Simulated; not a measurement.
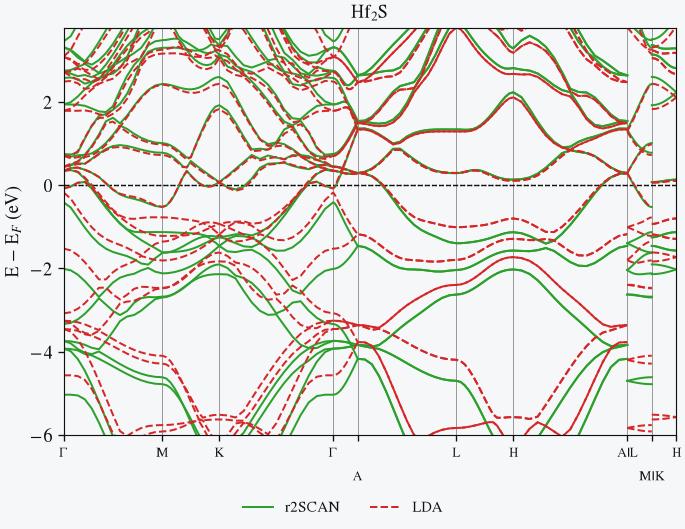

Band structures of Hf2S, space group P6_3/mmc (No. 194), 6 atoms in the cell (a = 3.374 Å, c = 11.717 Å (hexagonal axes)), by two methods on the same cell. Each is counted from its own Fermi level.

What changes from one method to the other?

Both give a metal. Levels within 1 eV of the Fermi level in either run differ by 0.10 eV on average and by 0.38 eV at most (between L and M). Filled levels 1 to 5 eV under it lie 0.36 eV deeper on average in r2SCAN than in LDA.

Settings. r2SCAN: built-in PAW, no spin polarisation, no spin-orbit coupling, 9×9×3 k mesh, 500 eV cutoff, Fermi-Dirac smearing of 0.05 eV. LDA: built-in PAW, no spin polarisation, no spin-orbit coupling, 9×9×3 k mesh, 420 eV cutoff, Fermi-Dirac smearing of 0.05 eV.

Bands are joined in order of energy. The cell is at −6 GPa in LDA and 1 GPa in r2SCAN. Spin-orbit coupling is left out, which matters for Hf. The PAW data sets were made with another functional. The cell comes from a database of computed structures, and whether it is the stable form of this composition wasn't checked.

Wall time of the runs with 6 atoms in the input: LDA band structure, 52 s; r2SCAN band structure, 65 s. They ran on 2 threads of Arm Neoverse N1. This isn't a like-for-like benchmark. The hosts were shared with other jobs. The program was a development build.
